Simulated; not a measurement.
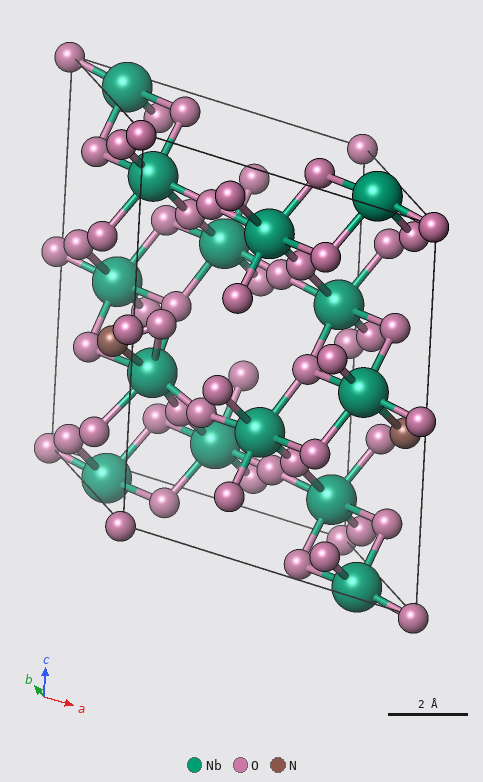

Fig. 1: The structure (ball-and-stick view of the cell of the calculation, seen slightly off an axis). An atom can appear more than once, as a periodic image.

# Single-point calculation of Nb12NO30 (part 1 of 2)

System: Nb12NO30 (defect cell, 43 atoms in the cell).
Method: DFT PBE, scalar-relativistic, plane waves, PAW, spin-polarised.

The structure derives from a Materials Project entry.

Output:
```
Engine: dft, aarch64-unknown-linux-gnu
Pseudopotentials: kind: paw
Pseudopotential: Nb, paw, valence charge 13, recommended cutoff 420 eV (normal), Nb.paw
Pseudopotential: O, paw, valence charge 6, recommended cutoff 420 eV (normal), O.paw
Pseudopotential: N, paw, valence charge 5, recommended cutoff 420 eV (normal), N.paw
Functional definition: PBE
  parameter kappa = 0.804
  parameter beta = 0.06672455060314922
  exchange = pbe_x(kappa = kappa, mu = beta*pi^2/3)
  correlation = pbe_c(beta = beta)
Crystal: 43 atoms, lattice volume = 605.062 Å³
Basis set: ecut = 420 eV, 11793 PW (Γ), exchange–correlation on 108×108×150 points (8 copies of the dense FFT grid, shifted against one another)
Bands: 215, of which v1, the nominal top of the filled ones, is band 171 counted from 1 (170 counted from 0)
Symmetry: 1 space group operations
Space group: P1 (ITA 1), of the structure as read, at distance tolerance 8.5e-5 Å
Magnetic group: BNS 1.1 (UNI 1), of the structure as read, at distance tolerance 8.5e-5 Å
k-points: 4
Non-local potential: Nb, projectors of the file, l = 0: 3, l = 1: 2, l = 2: 2, l = 3: 1
Non-local potential: O, projectors of the file, l = 0: 2, l = 1: 2, l = 2: 1
Non-local potential: N, projectors of the file, l = 0: 2, l = 1: 2, l = 2: 1
PAW form: soft (Blöchl's): semilocal exchange-correlation on the pseudo side does not see the compensation charge
PAW one-centre angular grid: Nb, 590 points (default); XC on 64 Gauss nodes
PAW one-centre angular grid: O, 110 points (default); XC on 64 Gauss nodes
PAW one-centre angular grid: N, 110 points (default); XC on 64 Gauss nodes
Initial density: superposition of atomic densities (chi_scale 0.1, normalization cell, long waves kept (reshape's long-wave potential 0.11 eV rms))
Starting moments: Σ|m| = 1.06 μB on 5 of 43 sites
Initial wavefunctions: pseudopotential atomic-orbital guess
Functional: x = pbe(κ = 0.804, μ = 0.2195149727645171), c = pbe(β = 0.06672455060314922)
SCF iter   1: F=—  HF=-72068.387458 eV  |F-HF|=—  |Δ(HF+E_count)|=         —  Δρ=4.76e-2 (↑4.76e-2 ↓4.75e-2)  dr2=5.86e1  dr2_m=1.23e-1  M=0.335 μB ∫|m|=0.386 μB  β_m=0.30  ethr=3.10e-3  ⟨swp⟩=5.5  Hψ=5896  notcnv=0  defer=74
Mixer restart at iter 1: flushing history
preconditioner: auto → Kerker (q_TF=auto, 2.480 Å⁻¹)  [metal: Δε(μ)=0.019 eV  Ē_g=11.548 eV  σ=0.050 eV  W_gap=0.22  n_scr=152 (ndim 8)  ℏωp=23.6 eV  f_vac=0.088  D(μ)=15.59/eV (n_scr^D=96)]
spin=Collinear: Kerker preconditioning applied to the charge; magnetization (m = ρ↑ − ρ↓) channel mixes plain (no charge-response kernel on spin).
SCF iter   2: F=—  HF=-72063.096586 eV  |F-HF|=—  |Δ(HF+E_count)|=    5.29e0  Δρ=2.61e-2 (↑2.49e-2 ↓2.61e-2)  dr2=1.50e1  dr2_m=7.27e-2  M=0.506 μB ∫|m|=0.565 μB  β_m=0.42  ethr=3.10e-3  ⟨swp⟩=2.0  Hψ=3048  notcnv=0  defer=272
SCF iter   3: F=—  HF=-72066.398092 eV  |F-HF|=—  |Δ(HF+E_count)|=    3.30e0  Δρ=1.63e-2 (↑1.63e-2 ↓1.37e-2)  dr2=3.36e0  dr2_m=2.03e-1  M=1.000 μB ∫|m|=1.057 μB  β_m=0.71  ethr=3.10e-3  ⟨swp⟩=2.0  Hψ=2854  notcnv=0  defer=274
SCF iter   4: F=—  HF=-72068.776882 eV  |F-HF|=—  |Δ(HF+E_count)|=    2.38e0  Δρ=4.90e-3 (↑4.90e-3 ↓4.60e-3)  dr2=7.79e-1  dr2_m=7.63e-3  M=1.000 μB ∫|m|=1.091 μB  β_m=0.78  ethr=9.84e-4  ⟨swp⟩=2.5  Hψ=2914  notcnv=0  defer=278
SCF iter   5: F=—  HF=-72068.708698 eV  |F-HF|=—  |Δ(HF+E_count)|=   6.82e-2  Δρ=2.39e-3 (↑2.39e-3 ↓2.26e-3)  dr2=2.93e-1  dr2_m=4.51e-3  M=1.000 μB ∫|m|=1.095 μB  β_m=0.89  ethr=2.29e-4  ⟨swp⟩=2.0  Hψ=2674  notcnv=0  defer=290
SCF iter   6: F=—  HF=-72068.777404 eV  |F-HF|=—  |Δ(HF+E_count)|=   6.87e-2  Δρ=2.33e-3 (↑2.33e-3 ↓2.33e-3)  dr2=2.07e-1  dr2_m=1.41e-4  M=1.000 μB ∫|m|=1.086 μB  β_m=0.80  ethr=8.60e-5  ⟨swp⟩=2.0  Hψ=2766  notcnv=0  defer=290
preconditioner: auto → Resta (q_TF=auto, 2.480 Å⁻¹)  ε∞=5.9  [insulator: Δε(μ)=0.812 eV  Ē_g=10.699 eV  σ=0.050 eV  W_gap=1.00  n_scr=152 (ndim 8)  ℏωp=23.6 eV  f_vac=0.151  D(μ)=0.00/eV (n_scr^D=0)  ε∞_Penn≈5.9]
spin=Collinear: Resta preconditioning applied to the charge; magnetization (m = ρ↑ − ρ↓) channel mixes plain (no charge-response kernel on spin).
SCF iter   7: F=—  HF=-72068.765572 eV  |F-HF|=—  |Δ(HF+E_count)|=   1.18e-2  Δρ=1.01e-3 (↑1.01e-3 ↓1.00e-3)  dr2=3.96e-2  dr2_m=2.95e-5  M=1.000 μB ∫|m|=1.085 μB  β_m=0.87  ethr=6.08e-5  ⟨swp⟩=2.0  Hψ=2583  notcnv=0  defer=291
SCF iter   8: F=—  HF=-72068.776993 eV  |F-HF|=—  |Δ(HF+E_count)|=   1.14e-2  Δρ=7.04e-4 (↑7.04e-4 ↓6.66e-4)  dr2=1.35e-2  dr2_m=9.64e-5  M=1.000 μB ∫|m|=1.085 μB  β_m=0.80  ethr=1.16e-5  ⟨swp⟩=2.1  Hψ=2784  notcnv=0  defer=289
SCF iter   9: F=—  HF=-72068.779776 eV  |F-HF|=—  |Δ(HF+E_count)|=   2.78e-3  Δρ=4.45e-4 (↑4.45e-4 ↓4.27e-4)  dr2=4.70e-3  dr2_m=3.53e-5  M=1.000 μB ∫|m|=1.085 μB  β_m=0.68  ethr=3.96e-6  ⟨swp⟩=2.0  Hψ=2700  notcnv=0  defer=289
SCF iter  10: F=—  HF=-72068.780037 eV  |F-HF|=—  |Δ(HF+E_count)|=   2.61e-4  Δρ=1.09e-4 (↑1.09e-4 ↓9.89e-5)  dr2=3.21e-4  dr2_m=9.56e-6  M=1.000 μB ∫|m|=1.085 μB  β_m=0.79  ethr=1.38e-6  ⟨swp⟩=2.0  Hψ=2640  notcnv=0  defer=289
SCF iter  11: F=—  HF=-72068.780482 eV  |F-HF|=—  |Δ(HF+E_count)|=   4.45e-4  Δρ=8.32e-5 (↑8.23e-5 ↓8.32e-5)  dr2=1.86e-4  dr2_m=2.80e-7  M=1.000 μB ∫|m|=1.085 μB  β_m=0.68  ethr=9.41e-8  ⟨swp⟩=2.0  Hψ=2700  notcnv=0  defer=289
SCF iter  12: F=—  HF=-72068.780488 eV  |F-HF|=—  |Δ(HF+E_count)|=   6.39e-6  Δρ=3.04e-5 (↑3.04e-5 ↓2.85e-5)  dr2=2.60e-5  dr2_m=1.48e-7  M=1.000 μB ∫|m|=1.085 μB  β_m=0.69  ethr=5.47e-8  ⟨swp⟩=2.0  Hψ=2585  notcnv=0  defer=289
SCF iter  13: F=—  HF=-72068.780508 eV  |F-HF|=—  |Δ(HF+E_count)|=   1.94e-5  Δρ=1.20e-5 (↑1.20e-5 ↓1.07e-5)  dr2=4.32e-6  dr2_m=5.20e-8  M=1.000 μB ∫|m|=1.085 μB  β_m=0.81  ethr=7.63e-9  ⟨swp⟩=2.0  Hψ=2988  notcnv=0  defer=289
SCF iter  14: F=—  HF=-72068.780511 eV  |F-HF|=—  |Δ(HF+E_count)|=   3.56e-6  Δρ=1.19e-5 (↑1.19e-5 ↓1.17e-5)  dr2=3.42e-6  dr2_m=8.57e-9  M=1.000 μB ∫|m|=1.085 μB  β_m=0.69  ethr=1.27e-9  ⟨swp⟩=2.0  Hψ=2700  notcnv=0  defer=289
SCF iter  15: F=—  HF=-72068.780511 eV  |F-HF|=—  |Δ(HF+E_count)|=   1.42e-7  Δρ=3.02e-6 (↑2.95e-6 ↓3.02e-6)  dr2=2.73e-7  dr2_m=1.17e-9  M=1.000 μB ∫|m|=1.085 μB  β_m=0.72  ethr=1.00e-9  ⟨swp⟩=2.0  Hψ=2498  notcnv=0  defer=289
SCF iter  16: F=—  HF=-72068.780511 eV  |F-HF|=—  |Δ(HF+E_count)|=   1.24e-7  Δρ=2.21e-6 (↑2.21e-6 ↓2.14e-6)  dr2=1.27e-7  dr2_m=6.47e-10  M=1.000 μB ∫|m|=1.085 μB  β_m=0.68  ethr=8.00e-11  ⟨swp⟩=2.0  Hψ=2700  notcnv=0  defer=289
SCF iter  17: F=-72068.780511 eV  HF=-72068.780511 eV  |F-HF|=1.25e-9  |Δ(HF+E_count)|=   7.25e-9  Δρ=9.63e-7 (↑9.63e-7 ↓8.78e-7)  dr2=2.66e-8  dr2_m=2.45e-10  M=1.000 μB ∫|m|=1.085 μB  ethr=2.93e-11  ⟨swp⟩=10.6  Hψ=6656  notcnv=0
SCF 1 converged in 17 iterations: F = -72068.780511 eV  dr2 = 2.66e-8
  greatest PAW one-centre occupation: 0.999 electrons in one spin orbital (limit 2), on the Nb atom at site 8 (counted from 0), in its partial waves of l = 0
```

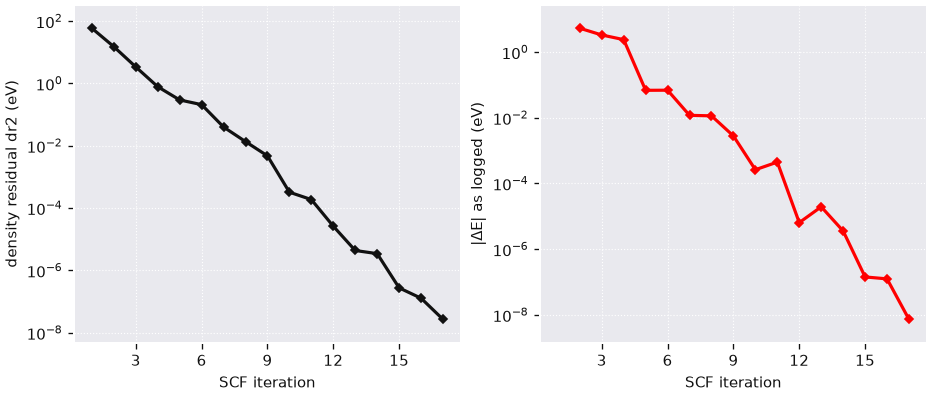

Fig. 2: Convergence of the self-consistent field: density residual dr2 and size of the energy change against the SCF iteration. The residual falls at every step.

```
SCF converged after 17 iterations
Magnetization: 1.0000 μB (171.0000 up, 170.0000 down)
Absolute magnetization: 1.0912 μB (∫|ρ↑−ρ↓|, with the PAW one-centre terms)
Spin contamination: 0.0044 ħ² per cell (⟨S²⟩ above its minimum at these occupations)
Per-site moments (μB) at R_I (Å): [(0.0005119454143792618, 0.7347538211458359), (3.495317024873093e-5, 0.7347562318389008), (0.001926774815309234, 0.7329105981158903), (0.00026056162112091113, 0.7332763108986236), (0.0007502422076969655, 0.7329032305159698), (5.093955572382073e-5, 0.7334826894198826), (-0.00023944580832761236, 0.7434350393858444), (0.013023945899465787, 0.7849558591496009), (0.001100351342021798, 0.750746650947011), (0.00024051044365436277, 0.7355055161543994), (0.004570035430576218, 0.7339195020443998), (0.0002539644538721356, 0.7362632636214911), (0.0005840669463508784, 0.7347538211458359), (0.005843009494852849, 0.7347562318389008), (-0.00019057090554164654, 0.7329105981158903), (-1.25715161452881e-5, 0.7332763108986236), (0.0003362895661692942, 0.7329032305159698), (0.0002444834753843761, 0.7334826894198826), (0.00014570988295253443, 0.7434350393858444), (0.24381321554214713, 0.5412965446711617), (-0.0002920693195244354, 0.750746650947011), (0.0034593200216115733, 0.7355055161543994), (0.0029381877386683753, 0.7339195020443998), (0.0001722644909802234, 0.7362632636214911), (2.4192624164302723e-5, 0.7891400456951738), (0.0008682659632189936, 0.7849558591496009), (0.00023725208762045877, 0.7827236050066733), (-6.475191896793876e-5, 0.7912454050326225), (0.0055818426922963245, 0.7883118715106208), (1.5927704920400872e-5, 0.7874096391270068), (-0.00012945839094854526, 0.821786014986114), (0.0029694162190521726, 0.8269188191973811), (0.0029520868640169782, 0.8095950569789888), (0.0015427377054438333, 0.8267942555547619), (-0.00021108657517288562, 0.8169370011482671), (0.00041005482649077515, 0.8174108161909509), (0.00030957019097032723, 0.8235573311997015), (0.005652834163876327, 0.8301295870721782), (0.005881781046848892, 0.8231945585449322), (-6.063611444269982e-5, 0.8258380233752094), (0.00010242194881028155, 0.8263450190182753), (0.00019149933338119543, 0.8306591916500684), (0.21954771243739077, 0.5412965446711617)]
Free energy (F): -72068.780511 eV
Harris-Foulkes:  -72068.780511 eV  (|F-HF|=1.25e-9)
Internal energy: -72068.780511 eV  (E = F + TS)
E sigma→0 (E₀):  -72068.780511 eV
Fermi energy:    8.073848 eV
--- Per-component energies (eV) ---
  E_band       = -2952.402832
  E_kinetic    = 10082.431061
  E_local      = -28463.312945  (includes V_loc(G=0)·N_el)
  E_nonlocal   = 2862.514640
  E_hartree    = 10178.692939
  E_xc         = -4368.080772
  E_vxc        = -5437.319764  (∫ρ·V_xc dr)
  E_paw        = -41728.474260  (= ΣΔE_a)
  E_vpaw       = -2354.174483  (= ΣTr[D̂ρ^β])
  E_aug_tail   = 0.073395  (compensation charges beyond the density's cutoff)
  E_ewald      = -20632.624569
  E_smearing   = -0.000000  (= −TS)
  E_closure    = 0.000000  (closes the sum)
  Σ components = -72068.780511   (vs F -72068.780511, Δ=0.00e0)
--- Forces (eV/Å), atoms counted from 1 ---
  atom   1  Nb     0.00036167     0.01138100    -0.00354294
  atom   2  Nb     0.01017529    -0.00527125    -0.00223605
  atom   3  Nb    -0.01568167    -0.00105805    -0.00600625
  atom   4  Nb    -0.00025130     0.00098312    -0.00518187
  atom   5  Nb     0.00147379     0.00294683     0.00907901
  atom   6  Nb     0.00826262     0.00317342    -0.00048670
  atom   7  Nb     0.00274456     0.01368745     0.00359253
  atom   8  Nb    -0.00981527    -0.00485865     0.00008250
  atom   9  Nb     0.00447088    -0.00629075    -0.02254622
  atom  10  Nb    -0.00614461    -0.00795829     0.00604714
  atom  11  Nb     0.00009577    -0.00804668     0.01648588
  atom  12  Nb     0.00178116     0.00794599     0.00030197
  atom  13  O     -0.00050354    -0.00412273     0.00856003
  atom  14  O     -0.00565392     0.00342621    -0.00239465
  atom  15  O      0.00199954     0.00412083     0.00529375
  atom  16  O      0.00181260     0.00056979    -0.00007673
  atom  17  O      0.00052349    -0.00012755    -0.00117334
  atom  18  O     -0.00347534    -0.00148100     0.00098353
  atom  19  O      0.00012331     0.00107580     0.00039242
  atom  20  O      0.01106206     0.00521794     0.01410002
  atom  21  O      0.00031049     0.00031058    -0.00029598
  atom  22  O     -0.00156264    -0.00125000    -0.00337483
  atom  23  O      0.00099354    -0.00150149     0.00301715
  atom  24  O      0.00159838    -0.00103575     0.00092774
  atom  25  O     -0.00264019    -0.00287879    -0.00170718
  atom  26  O     -0.00224178     0.00789485    -0.00724481
  atom  27  O      0.00534096    -0.00080797     0.00049215
  atom  28  O     -0.00384888    -0.00189809    -0.00117450
  atom  29  O      0.00061667     0.00626964     0.00691179
  atom  30  O     -0.00121745    -0.00053245     0.00010136
  atom  31  O      0.00047905    -0.00349324    -0.00070896
  atom  32  O     -0.00424502    -0.00077752     0.00248689
  atom  33  O     -0.00158281    -0.00644558     0.00119387
  atom  34  O      0.00016617     0.00608466    -0.00484235
  atom  35  O      0.00810529     0.00279473     0.00257997
  atom  36  O      0.00248837    -0.00469001     0.00089119
  atom  37  O     -0.00060504    -0.00303671    -0.00234846
  atom  38  O     -0.00186696     0.00172875     0.00093779
  atom  39  O      0.00350594    -0.00559616    -0.00015779
  atom  40  O     -0.00066804    -0.00073880     0.00070971
  atom  41  O     -0.00292359     0.00290597     0.00095398
  atom  42  O     -0.00295187    -0.00389534     0.00274162
  atom  43  N     -0.00061136    -0.00471965    -0.02340321
  max |Σ_I F_I| component: 3.88e-5 eV/Å
--- Band table (eV; the first three rows and the last of 8) ---
  k-point 0 ↑: bands = ["-48.7594", "-48.6460", "-48.6074", "-48.6072", "-48.5933", "-48.5909", "-48.5855", "-48.5839", "-48.5761", "-48.5682", "-48.5456", "-48.5220", "-25.0378", "-24.9981", "-24.9879", "-24.9567", "-24.9483", "-24.9377", "-24.9130", "-24.9013", "-24.8954", "-24.8891", "-24.8810", "-24.8650", "-24.8628", "-24.8541", "-24.8364", "-24.8301", "-24.8278", "-24.8222", "-24.8181", "-24.7979", "-24.7925", "-24.7816", "-24.7764", "-24.7483", "-24.7423", "-24.7310", "-24.7217", "-24.7126",
      "-24.7086", "-24.6982", "-24.6805", "-24.6618", "-24.6559", "-24.6468", "-24.6382", "-24.5317", "-15.1471", "-11.4802", "-11.2603", "-10.9337", "-10.9135", "-10.8913", "-10.8461", "-10.6465", "-10.5995", "-10.5853", "-10.5664", "-10.3849", "-10.3619", "-10.3507", "-10.3027", "-10.2695", "-10.2065", "-10.1786", "-10.1503", "-10.1302", "-10.1294", "-10.1073", "-9.9851", "-9.9620", "-9.8614", "-9.5869", "-9.4950", "-9.4672", "-9.3369", "-9.2075", "-4.4053", "0.5229",
      "0.7745", "0.8226", "0.8449", "0.8666", "0.9265", "1.0488", "1.2073", "1.2426", "1.2934", "1.4453", "1.5271", "1.5860", "1.6742", "1.7012", "1.7149", "1.7851", "1.8451", "1.8480", "1.9126", "1.9492", "1.9863", "2.0423", "2.1657", "2.2732", "2.3066", "2.3603", "2.4046", "2.4838", "2.5175", "2.5854", "2.6824", "2.7167", "2.8185", "2.8792", "2.9765", "3.1013", "3.1316", "3.2227", "3.2561", "3.3840",
      "3.3968", "3.4276", "3.4344", "3.5046", "3.5209", "3.6256", "3.6684", "3.7484", "3.7635", "3.8216", "3.8617", "3.8899", "3.9551", "3.9585", "4.0296", "4.0873", "4.1152", "4.1630", "4.2028", "4.2908", "4.4078", "4.4600", "4.4880", "4.5527", "4.5806", "4.5926", "4.6371", "4.6478", "4.6661", "4.6889", "4.7985", "4.8066", "4.9143", "5.0353", "5.0413", "5.1600", "5.2326", "5.2478", "5.2832", "5.3182",
      "5.3234", "5.3735", "5.5815", "5.6270", "5.6980", "5.7213", "5.7467", "5.8335", "5.9637", "6.5127", "7.6743", "8.6751", "8.9135", "8.9587", "8.9998", "9.0586", "9.1366", "9.2524", "9.5161", "9.5575", "9.6169", "9.9711", "10.0285", "10.0528", "10.1424", "10.1675", "10.2223", "10.3315", "10.3833", "10.4923", "10.6173", "10.6616", "10.6767", "10.7307", "10.8792", "10.9585", "11.0004", "11.0041", "11.1199", "11.1942",
      "11.2045", "11.2801", "11.2968", "11.3975", "11.4715", "11.5631", "11.6122", "11.8106", "11.8918", "11.9544", "12.0326", "12.4121", "12.6865", "12.7740", "12.7826"]
```

Time and hardware: the run behind this (43 atoms in its input) took 4.2 min on 4 threads of Arm Neoverse N1, with a peak memory of 2.7 GiB. Launch command: `dft run input.yaml --threads 4 --pin off --max-ram 10240MiB --backend cpu --events-out ev --progress --plain --runs-dir out`. The host was shared, so the time is rough. The program was a development build.
